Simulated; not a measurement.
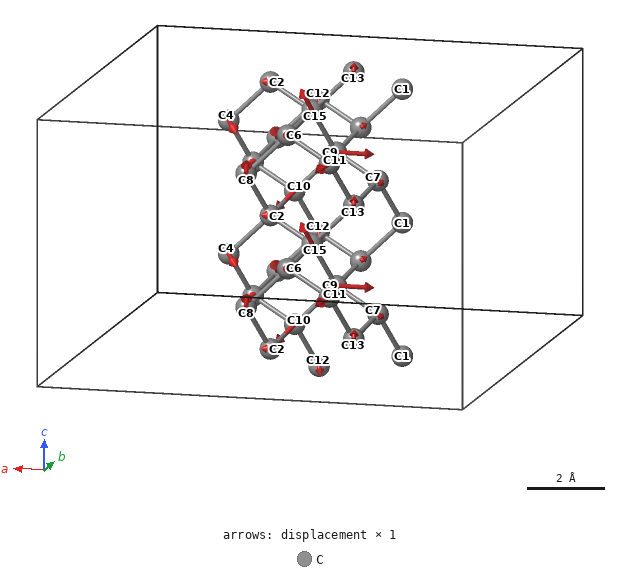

A relaxation of a wire of composition C. The starting structure is drawn; red arrows show the displacements (the part carried along by the change of the cell is left out), at their true length.

A ball-and-stick model of the 2 repeat of the cell, with the vacuum cut short (origin shifted), seen from a free direction.

Case: wire along [0 0 1], 15 atoms a period.

The calculation used an electronic-structure code, DFT PBEsol, scalar-relativistic, plane waves, PAW. Set-up: plane-wave cutoff 420 eV; k-point mesh 1 × 1 × 9; occupations gaussian; smearing width 0.05 eV; collinear spin; cell relaxed at fixed a, b, alpha, beta, gamma; force threshold 0.02 eV/Å; at most 45 steps.

What did the optimiser do to the structure, and how much energy did it gain?

The atom that moves furthest relative to the centre of the atoms is a C atom (1.03 Å). Along the periodic axis the drawn cell goes c 7.108 → 7.469 Å (+5.1 %). Some distances before and after: C–C 1.539 → 3.046 Å, C–C 2.513 → 1.418 Å, C–C 2.513 → 1.488 Å, C–C 2.513 → 2.027 Å. New near contacts form, among them: C–C (2.51 → 1.42 Å), C–C (2.51 → 1.49 Å). Near contacts open, among them: C–C (1.54 → 3.05 Å). Among the angles between lasting bonds that change: C–C–C 109.5° → 177.0°, C–C–C 109.5° → 60.6°, C–C–C 109.5° → 142.2°. Over 21 accepted moves (28 points after the start) the energy falls by 10.442 eV per cell of the calculation. The largest force component goes from 3.9 to 0.018 eV/Å. The line search rejected the trial steps at points 14, 18, 20, 22, 24 of the run, counted from 0. The SCF was repeated twice at an unchanged geometry on a basis and grid sized afresh for the cell, which shifted the energy by 33.4 meV per cell of the calculation at most. The program noted that the starting moments weren't kept. The run may lie on a higher electronic state than the lowest, so the end point isn't shown to be the ground-state structure. Cost: 8.5 min on 4 threads of Intel(R) Xeon(R) Platinum 8488C (Sapphire Rapids), on a shared host, peak memory 1.5 GiB.
